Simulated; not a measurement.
**What a change does: single-point calculation on Ru**

System: Ru (P-1, 2 atoms in the cell).
Method of the first run: DFT PBE, scalar-relativistic, plane waves, PAW, no spin polarisation.

The structure derives from an entry of the Crystallography Open Database. Text and figures count atoms from 1; the logs count them from 0 in places.

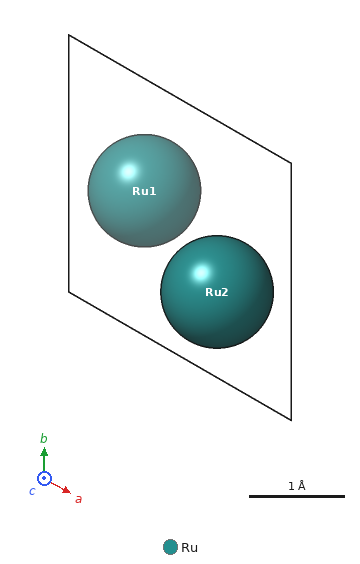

Fig. 1: The structure as given in the input (ball-and-stick view of the cell of the calculation, along the c axis; atoms are numbered from 1 in the order of the input).

## The input, the first run
```yaml
crystal:
  lattice:
    - [2.7057993342, 0.0, 0.0]
    - [-1.3528996671, 2.343290961, 0.0]
    - [0.0, 0.0, 4.2819]
  atoms:
    - { symbol: Ru, position: [0.3402049538, 0.5638454618, 0.193901072] }
    - { symbol: Ru, position: [0.6666666667, 0.3333333333, 0.75] }
basis:
  ecutwfc: 420
kpoints:
  mp_grid: { grid: [15, 15, 8] }
hamiltonian:
  xc: pbe
scf:
  occupations: { method: gaussian, width: 0.1 }
output:
  forces: true
  stress: true
  eigenvalues: true
  populations: true
```

Launched with:
```bash
dft run input.yaml --threads 1 --pin off --max-ram 1331MiB --backend cpu --events-out ev --progress --plain --runs-dir out
```

Hardware: 1 thread of an x86-64 CPU, shared host.

## Output, shortened to warnings, some set-up lines, iterations and results (the first run)
```
Basis set: ecut = 420 eV, 537 PW (Γ), exchange–correlation on 40×40×60 points (8 copies of the dense FFT grid, shifted against one another)
Symmetry: 2 space group operations
k-points: 901 of 1800
Initial density: superposition of atomic densities (neutral atoms: chi_scale 0, normalization atom), corrected by the library's trained network
[...]
SCF iter   1: F=—  HF=-11756.675079 eV  |F-HF|=—  |Δ(HF+E_count)|=         —  Δρ=8.39e-3  dr2=4.46e-3  ethr=1.77e-3  ⟨swp⟩=5.0  Hψ=70306  notcnv=0
SCF iter   2: F=—  HF=-11756.676502 eV  |F-HF|=—  |Δ(HF+E_count)|=   1.42e-3  Δρ=4.75e-3  dr2=1.63e-3  ethr=1.39e-5  ⟨swp⟩=2.0  Hψ=39180  notcnv=0
SCF iter   3: F=—  HF=-11756.677321 eV  |F-HF|=—  |Δ(HF+E_count)|=   8.19e-4  Δρ=1.03e-3  dr2=7.83e-4  ethr=5.11e-6  ⟨swp⟩=2.0  Hψ=25191  notcnv=0
SCF iter   4: F=—  HF=-11756.677109 eV  |F-HF|=—  |Δ(HF+E_count)|=   2.11e-4  Δρ=2.99e-4  dr2=8.53e-6  ethr=2.45e-6  ⟨swp⟩=2.0  Hψ=25083  notcnv=0
SCF iter   5: F=—  HF=-11756.677106 eV  |F-HF|=—  |Δ(HF+E_count)|=   2.90e-6  Δρ=9.51e-5  dr2=1.16e-6  ethr=2.67e-8  ⟨swp⟩=2.1  Hψ=27586  notcnv=0
SCF iter   6: F=—  HF=-11756.677106 eV  |F-HF|=—  |Δ(HF+E_count)|=   3.16e-8  Δρ=2.06e-5  dr2=1.92e-7  ethr=3.61e-9  ⟨swp⟩=2.2  Hψ=32405  notcnv=0
SCF iter   7: F=-11756.677106 eV  HF=-11756.677106 eV  |F-HF|=2.82e-9  |Δ(HF+E_count)|=   4.66e-8  Δρ=4.78e-6  dr2=4.65e-9  ethr=3.13e-10  ⟨swp⟩=4.6  Hψ=60776  notcnv=0
SCF 1 converged in 7 iterations: F = -11756.677106 eV  dr2 = 4.65e-9
SCF converged after 7 iterations
Free energy (F): -11756.677106 eV
Harris-Foulkes:  -11756.677106 eV  (|F-HF|=2.82e-9)
Internal energy: -11756.665989 eV  (E = F + TS)
E sigma→0 (E₀):  -11756.671547 eV
Entropy (-TS):   -0.011118 eV (-5.559 meV/atom)
Fermi energy:    23.650803 eV
--- Per-component energies (eV) ---
  E_band       = -106.870108
  E_kinetic    = 1032.681642
  E_local      = -2613.969829  (includes V_loc(G=0)·N_el)
  E_nonlocal   = 687.513521
  E_hartree    = 855.582041
  E_xc         = -382.207383
  E_vxc        = -479.955308  (∫ρ·V_xc dr)
  E_paw        = -6922.153985  (= ΣΔE_a)
  E_vpaw       = -444.304709  (= ΣTr[D̂ρ^β])
  E_aug_tail   = -0.000363  (compensation charges beyond the density's cutoff)
  E_ewald      = -4414.111632
  E_smearing   = -0.011118  (= −TS)
  E_closure    = 0.000000  (closes the sum)
  Σ components = -11756.677106   (vs F -11756.677106, Δ=0.00e0)
--- Forces (eV/Å), atoms counted from 1 ---
  atom   1  Ru    -1.11701331     1.79648837     3.73102541
  atom   2  Ru     1.11701331    -1.79648837    -3.73102541
  max |Σ_I F_I| component: 0.00e0 eV/Å
--- Stress (GPa, compression-positive) ---
       19.524428      -4.727963      -8.475136
       -4.727963       5.892383       9.032493
       -8.475136       9.032493      33.110229
  P = ⅓ Tr σ = 19.5090 GPa (195.090 kbar)
--- Löwdin populations: 2 sites ---
  site symbol       q [e]
     0     Ru     15.9106
     1     Ru     15.9106
  spilling = 0.005585 (of n_electrons = 32.000000)
```

The input of the second run differs as follows (lines with − go, lines with + come):
```diff
-    - { symbol: Ru, position: [0.3402049538, 0.5638454618, 0.193901072] }
+    - { symbol: Ru, position: [0.3333333333, 0.6666666667, 0.25] }
-  mp_grid: { grid: [15, 15, 8] }
+  mp_grid: { grid: [9, 9, 4] }
-  populations: true
```

How does the second run compare with the first run?

With the same functional and potentials, the second run lies 344.1 meV per atom lower (other lines of the input change too). The pressure goes from 19.51 to 4.67 GPa. The largest force goes from 4.289 to 0.000 eV/Å. The SCF takes 6 iterations against 7. The irreducible k-points go from 901 to 36.

## Output, shortened to warnings, some set-up lines, iterations and results (the second run)
```
Basis set: ecut = 420 eV, 537 PW (Γ), exchange–correlation on 40×40×60 points (8 copies of the dense FFT grid, shifted against one another)
Symmetry: 24 space group operations
k-points: 36 of 324
Initial density: superposition of atomic densities (neutral atoms: chi_scale 0, normalization atom), corrected by the library's trained network
[...]
SCF iter   1: F=—  HF=-11757.361706 eV  |F-HF|=—  |Δ(HF+E_count)|=         —  Δρ=6.61e-3  dr2=2.40e-3  ethr=1.77e-3  ⟨swp⟩=5.0  Hψ=2798  notcnv=0
SCF iter   2: F=—  HF=-11757.364193 eV  |F-HF|=—  |Δ(HF+E_count)|=   2.49e-3  Δρ=3.87e-3  dr2=8.43e-4  ethr=7.50e-6  ⟨swp⟩=2.0  Hψ=1564  notcnv=0
SCF iter   3: F=—  HF=-11757.365254 eV  |F-HF|=—  |Δ(HF+E_count)|=   1.06e-3  Δρ=2.53e-4  dr2=4.39e-6  ethr=2.64e-6  ⟨swp⟩=2.1  Hψ=980  notcnv=0
SCF iter   4: F=—  HF=-11757.365221 eV  |F-HF|=—  |Δ(HF+E_count)|=   3.29e-5  Δρ=1.05e-4  dr2=5.07e-7  ethr=1.37e-8  ⟨swp⟩=2.0  Hψ=1299  notcnv=0
SCF iter   5: F=-11757.365222 eV  HF=-11757.365222 eV  |F-HF|=3.98e-8  |Δ(HF+E_count)|=   8.70e-7  Δρ=1.71e-5  dr2=5.31e-8  ethr=1.58e-9  ⟨swp⟩=2.0  Hψ=1215  notcnv=0
SCF iter   6: F=-11757.365222 eV  HF=-11757.365222 eV  |F-HF|=1.44e-9  |Δ(HF+E_count)|=   1.57e-8  Δρ=3.17e-6  dr2=2.12e-9  ethr=1.66e-10  ⟨swp⟩=2.3  Hψ=2669  notcnv=0
SCF 1 converged in 6 iterations: F = -11757.365222 eV  dr2 = 2.12e-9
SCF converged after 6 iterations
Free energy (F): -11757.365222 eV
Harris-Foulkes:  -11757.365222 eV  (|F-HF|=1.44e-9)
Internal energy: -11757.354140 eV  (E = F + TS)
E sigma→0 (E₀):  -11757.359681 eV
Entropy (-TS):   -0.011082 eV (-5.541 meV/atom)
Fermi energy:    23.702118 eV
--- Per-component energies (eV) ---
  E_band       = -105.995999
  E_kinetic    = 1028.832255
  E_local      = -2514.998944  (includes V_loc(G=0)·N_el)
  E_nonlocal   = 685.885861
  E_hartree    = 808.190525
  E_xc         = -381.446235
  E_vxc        = -478.934983  (∫ρ·V_xc dr)
  E_paw        = -6921.361201  (= ΣΔE_a)
  E_vpaw       = -443.158291  (= ΣTr[D̂ρ^β])
  E_aug_tail   = -0.000388  (compensation charges beyond the density's cutoff)
  E_ewald      = -4462.456013
  E_smearing   = -0.011082  (= −TS)
  E_closure    = 0.000000  (closes the sum)
  Σ components = -11757.365222   (vs F -11757.365222, Δ=0.00e0)
--- Forces (eV/Å), atoms counted from 1 ---
  atom   1  Ru     0.00000000     0.00000000     0.00000000
  atom   2  Ru     0.00000000    -0.00000000     0.00000000
  max |Σ_I F_I| component: 1.39e-17 eV/Å
--- Stress (GPa, compression-positive) ---
        5.512182      -0.000000       0.000000
       -0.000000       5.512182       0.000000
        0.000000       0.000000       2.994587
  P = ⅓ Tr σ = 4.6730 GPa (46.730 kbar)
```

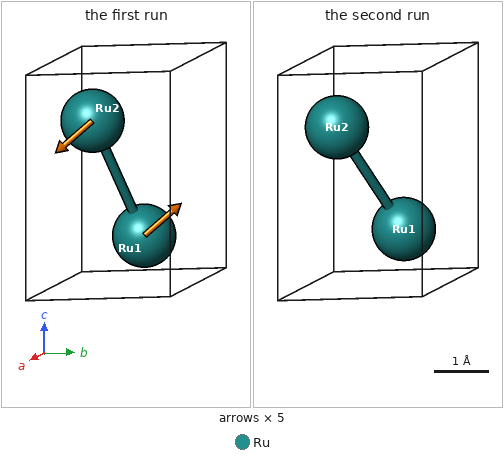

Fig. 2: The two input geometries at one scale (ball-and-stick view of the cell of the calculation, seen slightly off an axis). The orange arrows on the first give the shifts of the atoms relative to the cell, magnified 5 times. The largest moves, 0.19 Å, are those of Ru1 and Ru2. The cell doesn't change. Among the contacts that change: Ru1–Ru2 2.309 → 2.650 Å.

## The two runs side by side

```csv
quantity,the first run,the second run
outcome,converged,converged
free energy per atom (eV),−5878.3386,−5878.6826
"energy per atom, smearing taken to zero (eV)",−5878.3358,−5878.6798
gap on the mesh (eV),0.00,0.00
pressure (GPa),19.51,4.67
largest force (eV/Å),4.289,0.000
SCF iterations,7,6
irreducible k-points,901,36
plane waves at Γ,537,537
wall time (shared host),66 s,3.6 s
```
